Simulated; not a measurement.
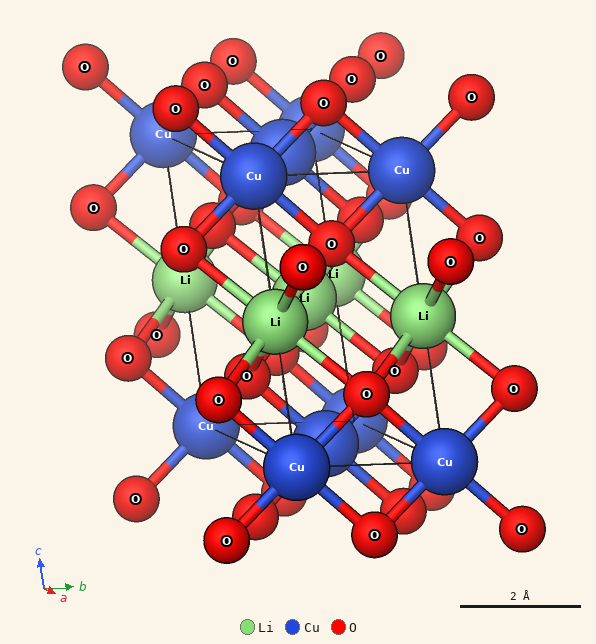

The structure above is drawn in ball-and-stick style and viewed slightly off an axis. The outline marks the conventional unit cell. A few atoms beyond the faces are included.

Unit-cell dimensions: a = 5.43 Å, b = 2.57 Å, c = 5.25 Å, α = 90.00°, β = 119.43°, γ = 90.00°.

The bonds drawn are Cu–O up to 2.19 Å, Li–O up to 2.52 Å (cut-off distances).

The composition is LiCuO$_{2}$.

Which Bravais lattice does it have?

Answer. Base-centred monoclinic.

Which space group does it belong to?

Answer. C2/m (No. 12), with Li on 2c, Cu on 2a and O on 4i.

Describe the environment of the Li atoms.

Answer. Each Li has six O in a distorted octahedral arrangement at about 2.0 Å. Some metal-metal contacts may not be counted.

To which atoms is each Cu bonded?

Answer. Four O in a distorted square planar arrangement at about 1.7 Å. Some metal-metal contacts may not be counted.

Is the bonded network molecular, chain-like, layered or three-dimensional?

Answer. With all bonds counted the structure is a three-dimensional framework. Leaving out the bonds to Li, what remains is CuO2 chains along [010].

Starting structure: a structure listed in the Materials Project. Earlier steps of the study may have refined or changed the cell and positions. It went into a calculation with the program.

At this level of theory the cell isn't at rest (compressed, at 23 GPa and forces up to 1.7 eV/Å), so its distances can differ from those at equilibrium, the more so the softer the solid.

The LDA single point behind this (4 atoms in its input) needed 2.8 s of wall time on one thread (processor not recorded). Launch command: `dft run input.yaml --threads 1 --pin off --max-ram 1331MiB --backend cpu --events-out ev --progress --plain --runs-dir out`. The program was a development build.
